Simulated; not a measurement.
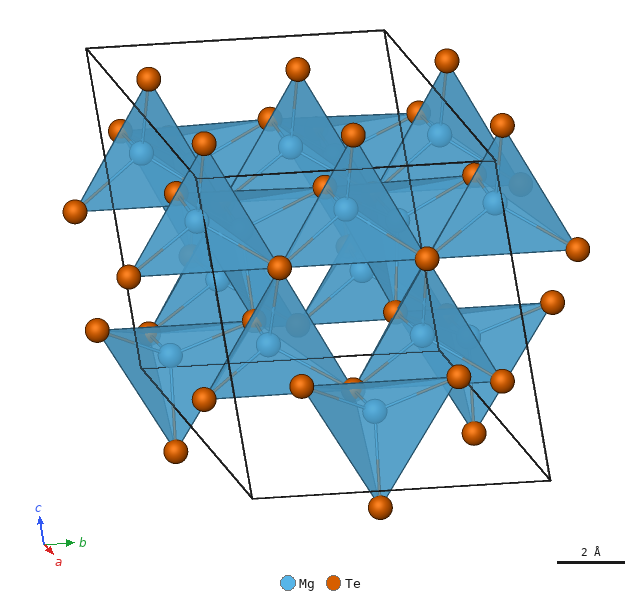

Crystal structure, polyhedral style, seen slightly off an axis. Thin lines show the conventional unit cell, with boundary atoms drawn in all their periodic places. Some neighbours outside the box are added.

Bond cut-offs: Mg–Te up to 3.54 Å (cut-off distances).

The composition is Mg7Te8.

How many neighbours does Mg have, and of what kind?

Answer. Each Mg has four Te in a distorted tetrahedral arrangement at about 2.8 to 2.9 Å.

In how many dimensions do the bonds extend?

Answer. The bonds build a three-dimensional framework.

Name the polyhedra and say how they connect.

Answer. The polyhedra are MgTe4 tetrahedra; they share corners.

Provenance: a structure as deposited in the Crystallography Open Database. Later steps of the study changed the cell or its atoms. It was set up as input for a calculation with the program.

The PBE path search behind this (15 atoms in its input) was stopped at its time limit after 18 min of wall time on 4 threads of Arm Neoverse V1, with a peak memory of 7.1 GiB. The host was shared with other jobs. The program was a development build.
